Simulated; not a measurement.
# Calculations on SiO₂

### Relaxation

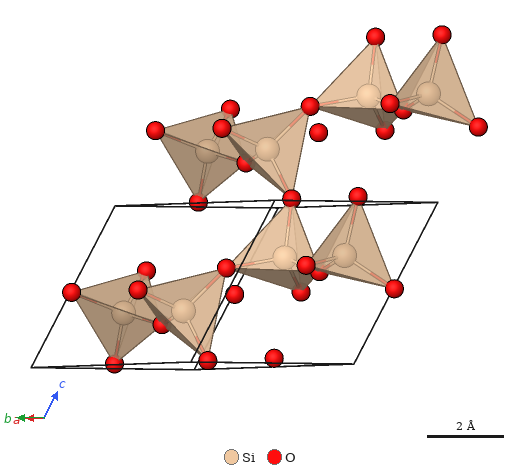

This is the input geometry for a relaxation of crystalline SiO₂ (set up in Ama2). The picture is a polyhedral view of the cell of the calculation, repeated 1 × 1 × 2 with one cell outlined, seen from a free direction.

Case: relaxed at 2 GPa.

The calculation used an electronic-structure code, DFT r2SCAN, scalar-relativistic, plane waves, PAW.

The input:
```yaml
crystal:
  lattice:
    - [8.2384733875, 0.0, 0.0]
    - [0.0, 4.3686534938, 2.4727959508]
    - [0.0, -4.3686534938, 2.4727959508]
  atoms:
    - { symbol: Si, position: [0.9373349773, 0.6690136439, 0.3399749522] }
    - { symbol: Si, position: [0.4373349773, 0.3399749522, 0.6690136439] }
    - { symbol: Si, position: [0.5626650227, 0.6690136439, 0.3399749522] }
    - { symbol: Si, position: [0.0626650227, 0.3399749522, 0.6690136439] }
    - { symbol: O, position: [0.0, 0.603111158, 0.603111158] }
    - { symbol: O, position: [0.5420867247, 0.031483917, 0.4637044345] }
    - { symbol: O, position: [0.25, 0.2625559065, 0.5768728723] }
    - { symbol: O, position: [0.4579132753, 0.4637044345, 0.031483917] }
    - { symbol: O, position: [0.75, 0.5768728723, 0.2625559065] }
    - { symbol: O, position: [0.0420867247, 0.4637044345, 0.031483917] }
    - { symbol: O, position: [0.5, 0.603111158, 0.603111158] }
    - { symbol: O, position: [0.9579132753, 0.031483917, 0.4637044345] }
basis:
  ecutwfc: 500
kpoints:
  mp_grid: { grid: [4, 6, 6] }
hamiltonian:
  xc: r2scan
scf:
  occupations: { method: gaussian, width: 0.02 }
output:
  forces: true
  stress: true
  eigenvalues: true
relax:
  adjacent_minimum: "off"
  f_tol: 0.008
  max_steps: 50
  cell: { stress_tol: 0.08, p_target: 2.0 }
```

Launched with:
```bash
dft run input.yaml --threads 2 --pin off --max-ram 5120MiB --backend cpu --events-out ev --progress --plain --runs-dir out
```

Predict the outcome.

Answer. The largest moves relative to the cell, 0.13 Å, are those of O5 and O11. O5 goes along [0 1 1]. Largest moves by element: O 0.13 Å, Si 0.01 Å. The drawn cell changes as follows: a 8.238 → 8.145 Å (−1.1 %), b = c 5.020 → 4.936 Å (−1.7 %), α 121.0° → 121.6°; the volume changes by −5.1 %. Among the contacts that change: Si1–O10 1.601 → 1.610 Å. Among the angles between lasting bonds that change: Si1–O5–Si4 144.6° → 136.1°, Si2–O6–Si3 146.8° → 139.0°, Si1–O9–Si3 149.3° → 142.2°. The space group stays Ama2 (No. 40). The energy rises by 3.3 meV per atom in 5 accepted moves (6 points after the start). With the target pressure of 2 GPa, the enthalpy E + pV changes by −6.1 meV per atom. Largest force component: 0.23 eV/Å at the start, 0.0014 eV/Å at the end. Pressure: 3.35 GPa at the start and 2.02 GPa at the end. At 1 point the geometry stayed and the basis and grid were re-selected for the new cell (energy shift of 0.3 meV per atom at most each time).

The end point in the same view:

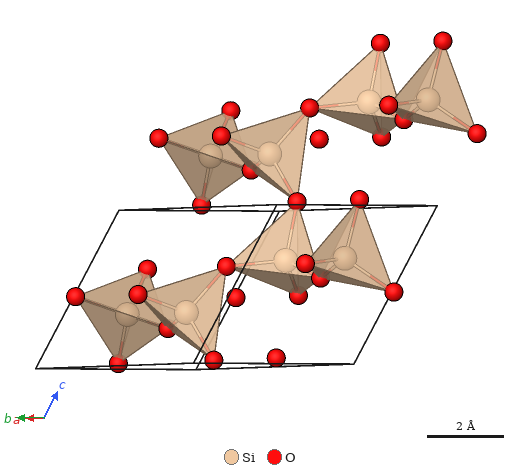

### Relaxation

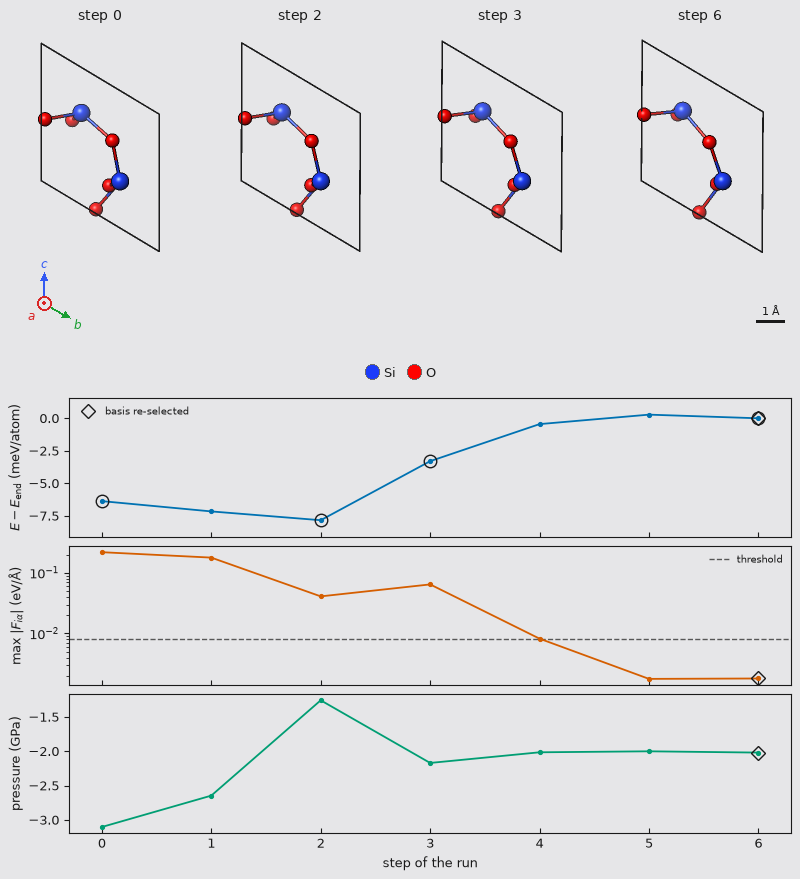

Frames of a relaxation of a crystal of SiO2 (set up in Ama2), marked on the history of the run. A ball-and-stick model of the cell of the calculation, seen along the a axis.

Case: relaxed at -2 GPa.

These are results of DFT r2SCAN, scalar-relativistic, plane waves, PAW, not measurements. (plane-wave cutoff 500 eV; k-point mesh 4 × 6 × 6; occupations gaussian; smearing width 0.02 eV; target pressure -2 GPa; no spin polarisation; cell and atoms relaxed; force threshold 0.008 eV/Å; at most 50 steps)

What happens along the run?

Answer. The energy rises by 6.4 meV per atom in 5 accepted moves (6 points after the start). With the target pressure of -2 GPa, the enthalpy E + pV changes by −7.7 meV per atom. The largest force component goes from 0.22 to 0.0018 eV/Å. The pressure goes from −3.10 to −2.02 GPa. The SCF was repeated once at an unchanged geometry on a basis and grid sized afresh for the cell, which shifted the energy by 0.3 meV per atom at most. The largest moves relative to the cell, 0.23 Å, are those of O atoms. Largest moves by element: O 0.23 Å, Si 0.01 Å. Cell: a 8.345 → 8.504 Å (+1.9 %), b = c 5.085 → 5.198 Å (+2.2 %), α 121.0° → 120.2°. Volume +7.3 %. Among the contacts that change: O–Si 1.621 → 1.612 Å. Among the angles between lasting bonds that change: Si–O–Si 144.6° → 159.9°, Si–O–Si 146.8° → 161.4°, Si–O–Si 149.3° → 163.5°. The space group stays Ama2 (No. 40). From step 0 to 2: O atoms move most (0.06 Å), volume +1.3 %, energy −1.5 meV per atom. From step 2 to 3: O atoms move most (0.09 Å), volume +3.7 %, energy +4.5 meV per atom. From step 3 to 6: O atoms move most (0.08 Å), volume +2.1 %, energy +3.3 meV per atom.

### Series

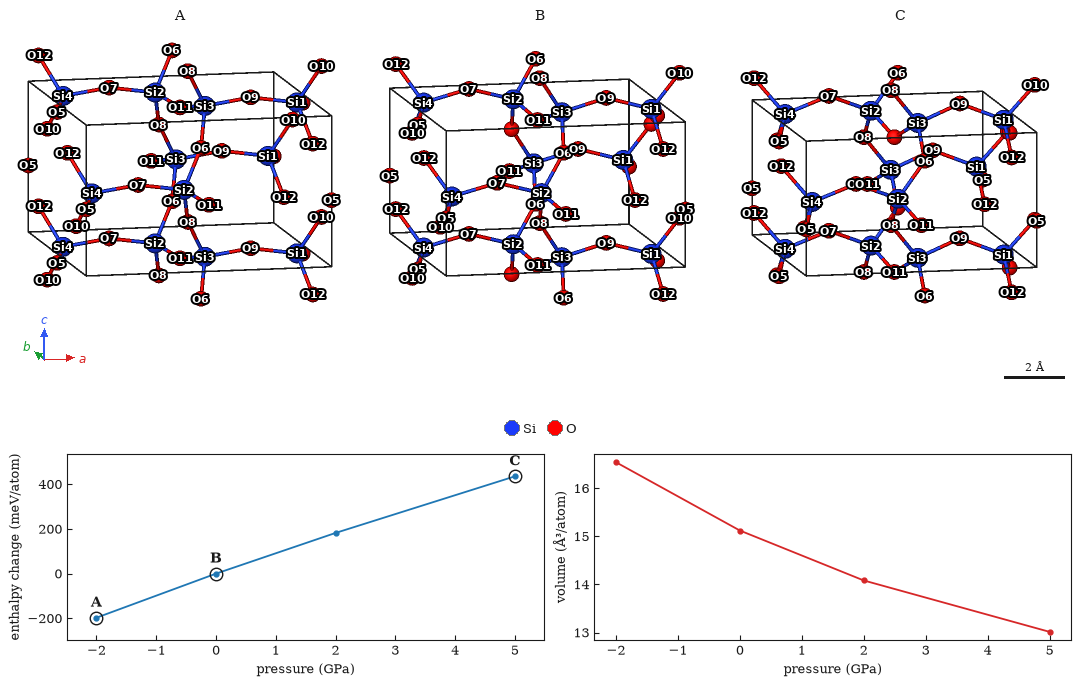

Members of a series of calculations on crystalline SiO2 (set up in Ama2), marked on the first curve. The picture is a ball-and-stick view of the conventional cell (2 times the calculation's cell), seen slightly off an axis. Lengths and directions refer to the drawn axes.

All numbers below come from DFT r2SCAN, scalar-relativistic, plane waves, PAW. Settings: plane-wave cutoff 500 eV; k-point mesh 4 × 6 × 6; occupations gaussian; smearing width 0.02 eV; no spin polarisation.

Describe the series.

Answer. The structure is relaxed at several pressures. A (pressure −2.0 GPa): enthalpy change −197 meV/atom, volume 16.54 Å³ per atom. B (pressure 0.0 GPa): enthalpy change 0.0 meV/atom, volume 15.12 Å³ per atom. C (pressure 5.0 GPa): enthalpy change 435 meV/atom, volume 13.01 Å³ per atom. The rest compares A with C. Cell: a 8.504 → 7.990 Å (−6.0 %), b 9.013 → 8.445 Å (−6.3 %), c 5.179 → 4.629 Å (−10.6 %). Volume −21.3 %. Some distances before and after: O–Si 1.612 → 1.606 to 1.613 Å.

Run times: 4 of the runs behind this (inputs of 12 atoms) needed 1.8 to 5.8 min of wall time each, on 2 threads of Intel Xeon Platinum 8175M (Skylake/Cascade Lake) or Intel Xeon Platinum 8375C (Ice Lake). Of these: r2SCAN cell relaxation, 1.8 min. The hosts were shared, so the times are rough. The program was a development build.
